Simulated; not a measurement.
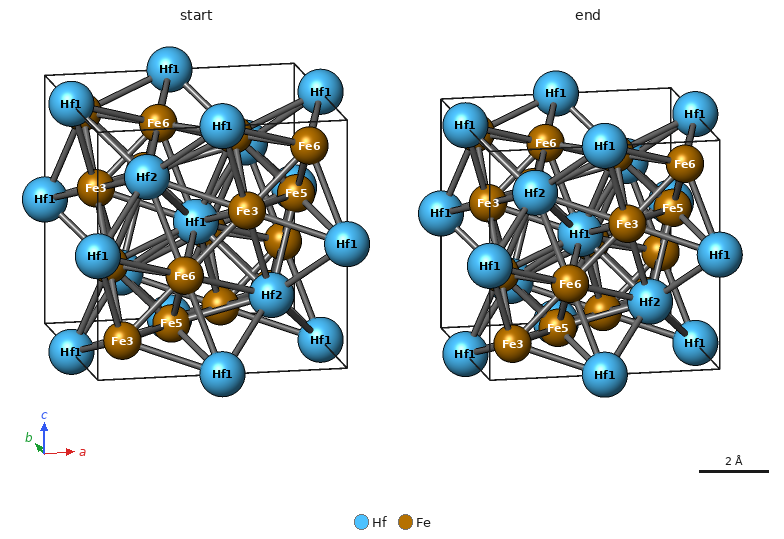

The structure of a crystal of HfFe2 (a generated structure, set up in Fd-3m) (coarse preliminary run) before (left) and after (right) a relaxation, at one scale.

A ball-and-stick model of the conventional cell (4 times the calculation's cell), seen slightly off an axis. Lengths and directions refer to the drawn axes.

Case: Zn → Fe on all its sites, cell and atoms relaxed.

The calculation used an electronic-structure code, DFT PBEsol, scalar-relativistic, plane waves, PAW. Set-up: plane-wave cutoff 420 eV; k-point mesh 6 × 6 × 6; occupations gaussian; smearing width 0.1 eV; collinear spin; cell and atoms relaxed; force threshold 0.05 eV/Å; at most 60 steps.

Question: Describe what moved and what it gained.

Answer: After 4 accepted moves (5 points after the start) the energy has fallen by 2.279 eV per cell of the calculation. All forces vanish by symmetry, so only the cell relaxes. Pressure: −26.21 GPa at the start and 0.04 GPa at the end. The SCF was repeated once at an unchanged geometry on a basis and grid sized afresh for the cell, which shifted the energy by 8.1 meV per cell of the calculation at most. The atoms keep their places relative to the cell (all moves are under 0.005 Å). Cell: a = b = c 7.466 → 6.888 Å (−7.8 %). Volume −21.5 %. Some distances before and after: Hf–Hf 3.233 → 2.982 Å, Fe–Hf 3.095 → 2.855 Å, Fe–Fe 2.640 → 2.435 Å. The space group stays Fd-3m (No. 227). Cost: 120 s on 1 thread of Arm Neoverse V2, with other jobs on the host, peak memory 0.56 GiB.
